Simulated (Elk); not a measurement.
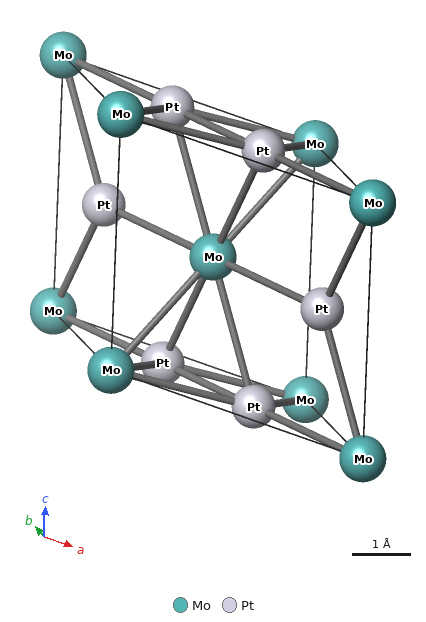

**Figure 1.** The structure as given in the input (ball-and-stick view of the reduced cell, seen slightly off an axis). An atom can appear more than once, as a periodic image.

## Single-point calculation of MoPt$_{2}$ (part 1 of 2)

The run: single-point calculation of MoPt$_{2}$ (6 atoms in the cell). Method and program: DFT, PBEsol, all-electron APW+lo, core hole, Dirac cores, scalar-relativistic bands, no spin polarisation (Elk 11.2.3 (patched build)).

The structure derives from an entry of the Crystallography Open Database. It belongs to a series of runs on one base structure; here: hole of 0.5 electron in 3d5/2 of atom 1 (Mo).

### Input file (elk.in)
```
tasks
  0

xctype
  22

rgkmax
  7.0

gmaxvr
  12.0

lmaxapw
  8

lmaxo
  6

lmaxi
  3

nrmtscf
  1.5

nempty
  5

epspot
  1e-06

epsengy
  1e-05

maxscl
  120

lradstp
  4

swidth
  0.003

sppath
  './'

avec
  -2.59648369524 3.69913888895 7.78378190733
  2.59648369524 -3.69913888895 7.78378190733
  5.19296739047 7.39827777791 -15.56756381467

atoms
  3
  'Mo_h1.in'
  1
  0.000000000000 0.000000000000 0.000000000000   0.000 0.000 0.000
  'Mo.in'
  1
  0.000000000000 0.000000000000 0.500000000000   0.000 0.000 0.000
  'Pt.in'
  4
  0.647000000000 0.647000000000 0.000000000000   0.000 0.000 0.000
  0.647000000000 0.647000000000 0.500000000000   0.000 0.000 0.000
  0.353000000000 0.353000000000 0.000000000000   0.000 0.000 0.000
  0.353000000000 0.353000000000 0.500000000000   0.000 0.000 0.000

ngridk
  10 10 10
```

### Species file Mo.in
```
 'Mo'                                       : spsymb
 'molybdenum'                               : spname
  -42.0000                                  : spzn
   174887.9214                              : spmass
  0.308607E-06    2.0100    48.6428    600    : rminsp, rmt, rmaxsp, nrmt
  15                                        : nstsp
   1   0   1   2.00000  T                   : nsp, lsp, ksp, occsp, spcore
   2   0   1   2.00000  T
   2   1   1   2.00000  T
   2   1   2   4.00000  T
   3   0   1   2.00000  T
   3   1   1   2.00000  T
   3   1   2   4.00000  T
   3   2   2   4.00000  T
   3   2   3   6.00000  T
   4   0   1   2.00000  F
   4   1   1   2.00000  F
   4   1   2   4.00000  F
   4   2   2   3.00000  F
   4   2   3   2.00000  F
   5   0   1   1.00000  F
   1                                        : apword
    0.1500   0  F                           : apwe0, apwdm, apwve
   0                                        : nlx
   6                                        : nlorb
   0   2                                    : lorbl, lorbord
    0.1500   0  F                           : lorbe0, lorbdm, lorbve
    0.1500   1  F
   1   2                                    : lorbl, lorbord
    0.1500   0  F                           : lorbe0, lorbdm, lorbve
    0.1500   1  F
   2   2                                    : lorbl, lorbord
    0.1500   0  F                           : lorbe0, lorbdm, lorbve
    0.1500   1  F
   0   2                                    : lorbl, lorbord
    0.1500   0  F                           : lorbe0, lorbdm, lorbve
   -2.3643   0  T
   1   2                                    : lorbl, lorbord
    0.1500   0  F                           : lorbe0, lorbdm, lorbve
   -1.3863   0  T
   2   2                                    : lorbl, lorbord
    0.1500   0  F                           : lorbe0, lorbdm, lorbve
   -0.1404   0  T
```

### Species file Pt.in
```
 'Pt'                                       : spsymb
 'platinum'                                 : spname
  -78.0000                                  : spzn
   355605.4401                              : spmass
  0.226455E-06    2.1700    42.0382    700    : rminsp, rmt, rmaxsp, nrmt
  22                                        : nstsp
   1   0   1   2.00000  T                   : nsp, lsp, ksp, occsp, spcore
   2   0   1   2.00000  T
   2   1   1   2.00000  T
   2   1   2   4.00000  T
   3   0   1   2.00000  T
   3   1   1   2.00000  T
   3   1   2   4.00000  T
   3   2   2   4.00000  T
   3   2   3   6.00000  T
   4   0   1   2.00000  T
   4   1   1   2.00000  T
   4   1   2   4.00000  T
   4   2   2   4.00000  T
   4   2   3   6.00000  T
   4   3   3   6.00000  F
   4   3   4   8.00000  F
   5   0   1   2.00000  T
   5   1   1   2.00000  F
   5   1   2   4.00000  F
   5   2   2   4.00000  F
   5   2   3   5.00000  F
   6   0   1   1.00000  F
   1                                        : apword
    0.1500   0  F                           : apwe0, apwdm, apwve
   0                                        : nlx
   7                                        : nlorb
   0   2                                    : lorbl, lorbord
    0.1500   0  F                           : lorbe0, lorbdm, lorbve
    0.1500   1  F
   1   2                                    : lorbl, lorbord
    0.1500   0  F                           : lorbe0, lorbdm, lorbve
    0.1500   1  F
   2   2                                    : lorbl, lorbord
    0.1500   0  F                           : lorbe0, lorbdm, lorbve
    0.1500   1  F
   3   2                                    : lorbl, lorbord
    0.1500   0  F                           : lorbe0, lorbdm, lorbve
    0.1500   1  F
   3   2                                    : lorbl, lorbord
    0.1500   0  F                           : lorbe0, lorbdm, lorbve
   -2.5235   0  T
   1   2                                    : lorbl, lorbord
    0.1500   0  F                           : lorbe0, lorbdm, lorbve
   -1.9151   0  T
   2   2                                    : lorbl, lorbord
    0.1500   0  F                           : lorbe0, lorbdm, lorbve
   -0.2143   0  T
```

Machine: 2 threads of Intel Xeon @ 2.50GHz (Skylake/Cascade Lake), 32 GiB of memory available, shared host.

Command:
```bash
OMP_NUM_THREADS=2 elk
```

### Standard output
```
┌─────────────────────────────────┐
│ Elk code version 11.2.3 started │
└─────────────────────────────────┘

Info(readinput): the functional depends on the density's gradient
 twice the muffin-tin radial points are taken where nrmtscf is not given

┌──────────────────┐
│ Current task : 0 │
└──────────────────┘

Warning(gndstate): core states of species 3 leak from the muffin-tin :   0.4054459143E-02

┌──────────────────┐
│ Elk code stopped │
└──────────────────┘
```

### INFO.OUT (set-up, first and last loops)
```
┌─────────────────────────┐
│ Elk code version 11.2.3 │
└─────────────────────────┘

All units are atomic (Hartree, Bohr, etc.)

┌─────────────────────────────────────────────────┐
│ Ground-state run starting from atomic densities │
└─────────────────────────────────────────────────┘

Lattice vectors :
  -2.596483695       3.699138889       7.783781907
   2.596483695      -3.699138889       7.783781907
   5.192967390       7.398277778      -15.56756381

Reciprocal lattice vectors :
 -0.4290373820E-12  0.8492767500      0.4036074868
   1.209941221      0.1090492857E-11  0.4036074868
  0.6049706107      0.4246383750     -0.3299685274E-17

Unit cell volume      :    598.0904715
Brillouin zone volume :   0.4147369424

Muffin-tin inner radius fraction :   0.1000000000E-01

Nuclei treated as point charges

Species : 1 (Mo_h1)
 parameters loaded from : Mo_h1.in
 name : molybdenum
 nuclear charge    :   -42.00000000
 electronic charge :    42.00000000
 atomic mass :    174887.9214
 muffin-tin radius :    2.010000000
 number of radial points in muffin-tin :    897
 inner part over the whole radius :   0.9368847270E-02
 number on inner part of muffin-tin    :    637
 approximate nuclear radius :   0.8334154960E-04
 number of mesh points to nuclear radius :    335
 atomic positions (lattice), magnetic fields (Cartesian) :
  1 :   0.00000000  0.00000000  0.00000000    0.00000000  0.00000000  0.00000000

Species : 2 (Mo)
 parameters loaded from : Mo.in
 name : molybdenum
 nuclear charge    :   -42.00000000
 electronic charge :    42.00000000
 atomic mass :    174887.9214
 muffin-tin radius :    2.010000000
 number of radial points in muffin-tin :    897
 inner part over the whole radius :   0.9368847270E-02
 number on inner part of muffin-tin    :    637
 approximate nuclear radius :   0.8334154960E-04
 number of mesh points to nuclear radius :    335
 atomic positions (lattice), magnetic fields (Cartesian) :
  1 :   0.00000000  0.00000000  0.50000000    0.00000000  0.00000000  0.00000000

Species : 3 (Pt)
 parameters loaded from : Pt.in
 name : platinum
 nuclear charge    :   -78.00000000
 electronic charge :    78.00000000
 atomic mass :    355605.4401
 muffin-tin radius :    2.170000000
 number of radial points in muffin-tin :   1049
 inner part over the whole radius :   0.9514731116E-02
 number on inner part of muffin-tin    :    753
 approximate nuclear radius :   0.1029052813E-03
 number of mesh points to nuclear radius :    416
 atomic positions (lattice), magnetic fields (Cartesian) :
  1 :  -0.35300000 -0.35300000  0.00000000    0.00000000  0.00000000  0.00000000
  2 :  -0.35300000 -0.35300000  0.50000000    0.00000000  0.00000000  0.00000000
  3 :   0.35300000  0.35300000  0.00000000    0.00000000  0.00000000  0.00000000
  4 :   0.35300000  0.35300000  0.50000000    0.00000000  0.00000000  0.00000000

Total number of atoms per unit cell :    6
Total muffin-tin volume :    239.2404655
 ratio of muffin-tin to unit cell volume :   0.4000071508

Spin treatment :
 spin-unpolarised

Number of Bravais lattice symmetries :    4
Number of crystal symmetries         :    4
Crystal has inversion symmetry
Real symmetric eigensolver will be used

k-point grid :     10    10    10
k-point offset :    0.000000000       0.000000000       0.000000000
k-point set is reduced with full crystal symmetry group
Total number of k-points :      282

Muffin-tin radius times maximum |G+k| :    7.000000000
 using average radius
Maximum |G+k| for APW functions       :    3.307086614
Maximum (1/2)|G+k|²                   :    5.468410937
Maximum |G| for potential and density :    12.00000000
Constant for pseudocharge density :    7
 order of it for each species :   14  14  14
 order of it for pair densities of each species (exact exchange by exxq0 0: 14) :    8   8  10
Radial integration step length :    4

G-vector grid sizes :     35    35    70
Number of G-vectors :    17469

Maximum angular momentum used for
 APW functions            :    8
 outer part of muffin-tin :    6
 inner part of muffin-tin :    3

Total nuclear charge    :   -396.0000000
Total core charge       :    247.5000000
Total valence charge    :    148.5000000
Total excess charge     :    0.000000000
Total electronic charge :    396.0000000

Effective Wigner radius, rₛ :   0.7117503610

Number of empty states         :     30
Total number of valence states :    105
Total number of core states    :    248

Third-order local-orbitals added for an l without core states : T
Total number of local-orbitals :    188

Exchange-correlation functional :     22     0     0
 PBEsol, Phys. Rev. Lett. 100, 136406 (2008)
 gradient requirement :    1
 generalised gradient approximation (GGA)

Smearing type :    3
 Fermi-Dirac
Smearing width :   0.3000000000E-02
Effective electronic temperature (K) :    947.3250744

Mixing type :    3
 Broyden mixing, J. Phys. A: Math. Gen. 17, L317 (1984)

Kohn-Sham potential initialised from atomic data

┌──────────────────────────────┐
│ Self-consistent loop started │
└──────────────────────────────┘

┌─────────────────┐
│ Loop number : 1 │
└─────────────────┘

Energies :
 Fermi                       :     0.41524066047832
 sum of occupied eigenvalues :     -50101.930859217
 electron kinetic            :      92750.687413273
 core electron kinetic       :      89293.623729349
 Coulomb                     :     -172962.06422302
 Coulomb potential           :     -140730.17401635
 nuclear-nuclear             :     -8377.9071916570
 electron-nuclear            :     -188623.75535246
 Hartree                     :      24039.598321093
 Madelung                    :     -102596.97721484
 xc potential                :     -2122.4442561378
 exchange                    :     -1622.7817199996
 correlation                 :     -26.510789517008
 electron entropic           :    -0.22634045037822E-02
 total energy                :     -81860.671582667
```

Time and hardware: the Elk run behind this (6 atoms in its input) needed 13 min of wall time on 2 threads of Intel Xeon Platinum 8259CL (Skylake/Cascade Lake). The machine was shared with other jobs.
